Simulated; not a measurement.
C$_{2}$H$_{3}$N: single-point calculation

The run: single-point calculation of C$_{2}$H$_{3}$N (molecule in a box, 6 atoms in the cell). Method and program: DFT PBE+D3(BJ), scalar-relativistic, plane waves, PAW, no spin polarisation.

The structure derives from an entry of the Crystallography Open Database. It belongs to a series of runs on one base structure; here: the molecular layer at its places in the relaxed adsorbed structure. Figures and captions count atoms from 1; the log counts them from 0 in places.

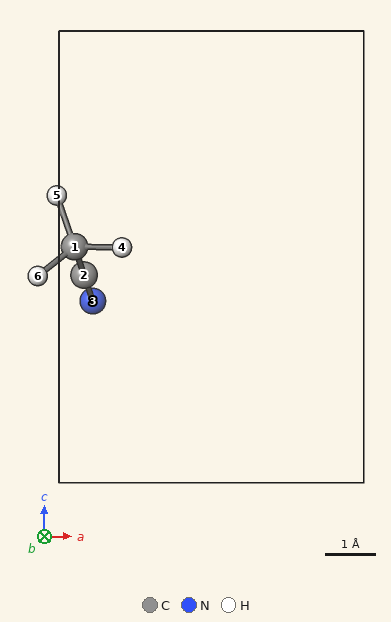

**Figure 1.** The input geometry (ball-and-stick view of the cell of the calculation, with the vacuum cut short, along the b axis; atoms are numbered from 1 in the order of the input). Near neighbours in the crystal (not all of them lie inside the picture): C has 1 C at 1.45 Å and 3 H at 1.10 to 1.11 Å; C has 1 C at 1.45 Å and 1 N at 1.16 Å; N has 1 C at 1.16 Å; H has 1 C at 1.10 to 1.11 Å.

**Results in brief**

```json
{"quantity": "outcome", "value": "converged"}
{"quantity": "electrons treated", "value": "16"}
{"quantity": "free energy", "value": "−933.3905 eV"}
{"quantity": "Fermi energy", "value": "−4.439 eV"}
{"quantity": "gap on the k-point mesh", "value": "6.64 eV"}
{"quantity": "largest force (length of the vector)", "value": "0.412 eV/Å"}
{"quantity": "hardware", "value": "4 threads of Arm Neoverse V1, 24 GiB of memory available, shared host"}
{"quantity": "wall time", "value": "6.2 s (CPU time 21 s)"}
{"quantity": "peak memory", "value": "1.2 GiB"}
```

**The input**
```yaml
crystal:
  lattice:
    - [7.1108222918, 0.0, 0.0]
    - [-3.5554111459, 6.1581527465, 0.0]
    - [0.0, 0.0, 29.6462365456]
  atoms:
    - { symbol: C, position: [0.0508768887, -0.1523825129, 0.6968633102] }
    - { symbol: C, position: [0.0822095342, 0.0478765719, 0.6774879242] }
    - { symbol: "N", position: [0.1109516104, 0.2059819706, 0.6597742788] }
    - { symbol: H, position: [0.2066277857, -0.1505691913, 0.6963225991] }
    - { symbol: H, position: [-0.0072857816, -0.1711912777, 0.731796963] }
    - { symbol: H, position: [-0.0698656315, -0.2932654444, 0.6768662128] }
basis:
  ecutwfc: 420
kpoints:
  mp_grid: { grid: [3, 3, 1] }
hamiltonian:
  xc: pbe
  dispersion: d3bj
scf:
  occupations: { method: gaussian, width: 0.1 }
output:
  forces: true
  eigenvalues: true
  write_density: true
  volumetric_format: npy
efield:
  axis: 3
  dipole_correction: true
  ramp_width: 0.04
```

Launched with:
```bash
dft run input.yaml --threads 4 --pin off --max-ram 10240MiB --backend cpu --events-out ev --progress --plain --runs-dir out
```

**The program's output**
```
Engine: dft, aarch64-unknown-linux-gnu
Pseudopotentials: kind: paw
Pseudopotential: C, paw, valence charge 4, recommended cutoff 420 eV (normal), C.paw
Pseudopotential: N, paw, valence charge 5, recommended cutoff 420 eV (normal), N.paw
Pseudopotential: H, paw, valence charge 1, recommended cutoff 420 eV (normal), H.paw
Functional definition: PBE
  parameter kappa = 0.804
  parameter beta = 0.06672455060314922
  exchange = pbe_x(kappa = kappa, mu = beta*pi^2/3)
  correlation = pbe_c(beta = beta)
Crystal: 6 atoms, lattice volume = 1298.195 Å³
Basis set: ecut = 420 eV, 25365 PW (Γ), exchange–correlation on 96×96×400 points (8 copies of the dense FFT grid, shifted against one another)
Bands: 14, of which v1, the nominal top of the filled ones, is band 8 counted from 1 (7 counted from 0)
Symmetry: 1 space group operations
Space group: P1 (ITA 1), of the structure as read, at distance tolerance 1.1e-4 Å
k-points: 5 of 9 (time reversal used)
Non-local potential: C, projectors of the file, l = 0: 2, l = 1: 2, l = 2: 1
Non-local potential: N, projectors of the file, l = 0: 2, l = 1: 2, l = 2: 1
Non-local potential: H, projectors of the file, l = 0: 2, l = 1: 1
PAW form: soft (Blöchl's): semilocal exchange-correlation on the pseudo side does not see the compensation charge
PAW one-centre angular grid: C, 110 points (default); XC on 64 Gauss nodes
PAW one-centre angular grid: N, 110 points (default); XC on 64 Gauss nodes
PAW one-centre angular grid: H, 110 points (default); XC on 64 Gauss nodes
Initial density: superposition of atomic densities (neutral atoms: chi_scale 0, normalization atom), corrected by the library's trained network
Initial wavefunctions: pseudopotential atomic-orbital guess
Functional: x = pbe(κ = 0.804, μ = 0.2195149727645171), c = pbe(β = 0.06672455060314922)
SCF iter   1: F=—  HF=-933.397213 eV  |F-HF|=—  |Δ(HF+E_count)|=         —  Δρ=1.85e-3  dr2=7.69e-2  ethr=1.77e-3  p=0.244 e·Å  D=3.40e-2 V/Å  ΔV_dip=-1.01 eV  dr2_dipole=6.83e-4  V_vac-E_F(+/−)=4.53/5.54 eV  ⟨swp⟩=8.0  Hψ=529  notcnv=0
efield: sawtooth ramp at fractional position 0.1758 (placed from the atoms, in the widest stretch of the axis that holds none; the zero of the levels goes with the place), width 0.0400; the density the first Hamiltonian is built on has a dipole p = 0.244 e·Å; the dipole correction subtracts the counter field D = 3.40e-2 V/Å, which shifts the + side's vacuum level by -1.01 eV against the − side's; the planar-averaged density in the ramp window peaks in size at 1.0e-7 e/Å³
preconditioner: auto → Resta (q_TF=auto, 1.311 Å⁻¹)  ε∞=1.1  [insulator: Δε(μ)=6.758 eV  Ē_g=9.918 eV  σ=0.100 eV  W_gap=1.00  n_scr=54 (ndim 8)  ℏωp=3.6 eV  f_vac=0.867  D(μ)=0.00/eV (n_scr^D=0)  ε∞_Penn≈1.1  vacuum switching on, ρ_ref=7.1e-3 e/Å³]
SCF iter   2: F=—  HF=-933.401629 eV  |F-HF|=—  |Δ(HF+E_count)|=   4.42e-3  Δρ=2.30e-3  dr2=8.10e-2  ethr=4.81e-4  p=0.292 e·Å  D=4.07e-2 V/Å  ΔV_dip=-1.21 eV  dr2_dipole=2.45e-5  V_vac-E_F(+/−)=4.25/5.45 eV  ⟨swp⟩=3.0  Hψ=175  notcnv=0  defer=8
SCF iter   3: F=—  HF=-933.387841 eV  |F-HF|=—  |Δ(HF+E_count)|=   1.38e-2  Δρ=4.04e-4  dr2=4.36e-3  ethr=4.81e-4  p=0.284 e·Å  D=3.96e-2 V/Å  ΔV_dip=-1.17 eV  dr2_dipole=1.01e-4  V_vac-E_F(+/−)=4.27/5.45 eV  ⟨swp⟩=2.0  Hψ=93  notcnv=0  defer=8
SCF iter   4: F=—  HF=-933.390018 eV  |F-HF|=—  |Δ(HF+E_count)|=   2.18e-3  Δρ=1.00e-4  dr2=1.63e-4  ethr=2.72e-5  p=0.309 e·Å  D=4.31e-2 V/Å  ΔV_dip=-1.28 eV  dr2_dipole=1.88e-6  V_vac-E_F(+/−)=4.13/5.41 eV  ⟨swp⟩=2.0  Hψ=134  notcnv=0  defer=8
SCF iter   5: F=—  HF=-933.390465 eV  |F-HF|=—  |Δ(HF+E_count)|=   4.47e-4  Δρ=2.90e-5  dr2=7.42e-6  ethr=1.02e-6  p=0.314 e·Å  D=4.37e-2 V/Å  ΔV_dip=-1.30 eV  dr2_dipole=9.40e-8  V_vac-E_F(+/−)=4.09/5.38 eV  ⟨swp⟩=2.6  Hψ=113  notcnv=0  defer=8
SCF iter   6: F=—  HF=-933.390451 eV  |F-HF|=—  |Δ(HF+E_count)|=   1.40e-5  Δρ=9.26e-6  dr2=7.55e-7  ethr=4.64e-8  p=0.315 e·Å  D=4.39e-2 V/Å  ΔV_dip=-1.30 eV  dr2_dipole=5.76e-11  V_vac-E_F(+/−)=4.08/5.38 eV  ⟨swp⟩=2.0  Hψ=96  notcnv=0  defer=8
SCF iter   7: F=-933.390454 eV  HF=-933.390454 eV  |F-HF|=1.52e-8  |Δ(HF+E_count)|=   3.08e-6  Δρ=1.34e-6  dr2=1.59e-8  ethr=6.25e-10  p=0.315 e·Å  D=4.39e-2 V/Å  ΔV_dip=-1.30 eV  dr2_dipole=1.20e-10  V_vac-E_F(+/−)=4.07/5.37 eV  ⟨swp⟩=17.6  Hψ=538  notcnv=0
SCF 1 converged in 7 iterations: F = -933.390454 eV  dr2 = 1.59e-8
  greatest PAW one-centre occupation: 0.842 electrons in one spin orbital (limit 2), on the N atom at site 2 (counted from 0), in its partial waves of l = 0
SCF converged after 7 iterations
Free energy (F): -933.390454 eV
Harris-Foulkes:  -933.390454 eV  (|F-HF|=1.52e-8)
Internal energy: -933.390454 eV  (E = F + TS)
E sigma→0 (E₀):  -933.390454 eV
Fermi energy:    -4.439249 eV
Dipole field:    D = 0.043871 V/Å  (p = 0.314740 e·Å, saw-weighted, corrected)
Work function:   Φ+ = 4.0719 eV   Φ− = 5.3725 eV
Levels:          The Fermi level and band energies are counted from a zero that moves with the ramp; work functions are not
--- Per-component energies (eV) ---
  E_band       = -199.661094
  E_kinetic    = 346.124436
  E_local      = -3540.424857  (includes V_loc(G=0)·N_el)
  E_nonlocal   = 107.869530
  E_hartree    = 1573.147722
  E_xc         = -179.531848
  E_vxc        = -224.909930  (∫ρ·V_xc dr)
  E_paw        = -327.706396  (= ΣΔE_a)
  E_vpaw       = -34.923127  (= ΣTr[D̂ρ^β])
  E_aug_tail   = -0.003928  (compensation charges beyond the density's cutoff)
  E_efield     = 0.006904  (sawtooth field / dipole correction)
  E_vefield    = 0.314647  (∫n·V_field dr)
  E_ewald      = 1087.214353
  E_disp       = -0.086370  (pairwise vdW)
  E_smearing   = -0.000000  (= −TS)
  E_closure    = 0.000000  (closes the sum)
  Σ components = -933.390454   (vs F -933.390454, Δ=0.00e0)
--- Forces (eV/Å), atoms counted from 1 ---
  atom   1  C      0.05388031    -0.39972002    -0.07850483
  atom   2  C     -0.09611167     0.22827663    -0.32914027
  atom   3  N     -0.03664258    -0.00714895     0.20749065
  atom   4  H     -0.11038568    -0.11385686     0.03463282
  atom   5  H      0.03397890     0.00062602    -0.02811815
  atom   6  H      0.15522961     0.29190687     0.19355771
  max |Σ_I F_I| component: 8.37e-5 eV/Å
--- Band table (eV; the first three rows and the last of 5) ---
  k-point 0: bands = ["-22.2247", "-19.0386", "-12.4637", "-11.1608", "-11.0717", "-8.3003", "-7.7999", "-7.7684", "-1.1174", "-0.3012", "-0.1929", "-0.1358", "0.1963", "0.6120"]
  k-point 1: bands = ["-22.2244", "-19.0395", "-12.4582", "-11.1626", "-11.0734", "-8.3142", "-7.7889", "-7.7697", "-0.7048", "-0.2283", "-0.1048", "0.2189", "0.5681", "0.6913"]
  k-point 2: bands = ["-22.2246", "-19.0386", "-12.4635", "-11.1629", "-11.0746", "-8.3007", "-7.8000", "-7.7622", "-0.6803", "-0.2366", "-0.0843", "0.2203", "0.5863", "0.7504"]
  k-point 4: bands = ["-22.2244", "-19.0394", "-12.4583", "-11.1642", "-11.0718", "-8.3133", "-7.7877", "-7.7742", "-0.6954", "-0.2195", "-0.0734", "0.2188", "0.5673", "0.7191"]
```

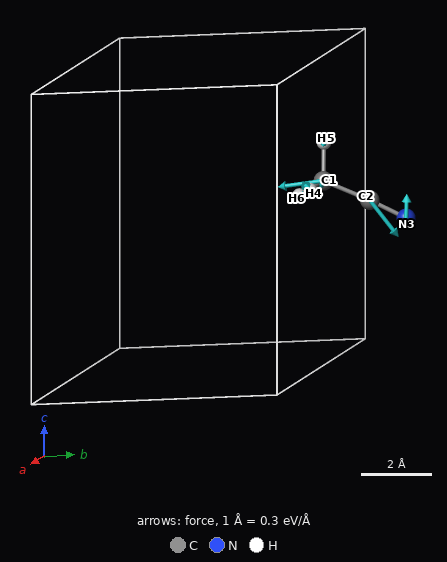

**Figure 2.** Forces on the atoms as teal arrows (ball-and-stick view of the cell of the calculation, with the vacuum cut short, seen slightly off an axis; atoms are numbered from 1 in the order of the input). The largest act on C1, C2 (0.41 eV/Å); H6 (0.38 eV/Å); N3 (0.21 eV/Å); H4 (0.16 eV/Å). The geometry is not a stationary point of this energy.

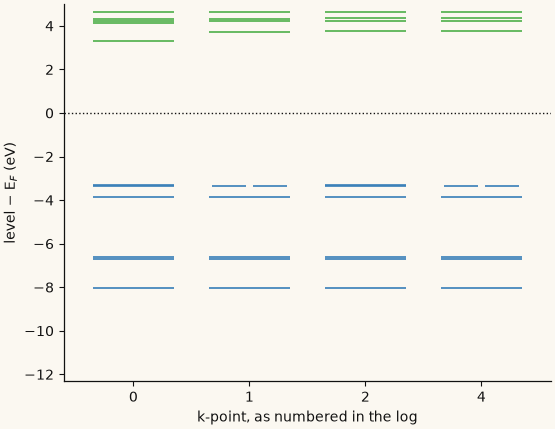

**Figure 3.** Kohn–Sham levels near the Fermi level (dotted) at the few k-points that the log prints; levels within 0.02 eV of each other stand side by side. Among these points the highest filled and lowest empty levels are 6.64 eV apart, which is the gap on the mesh.
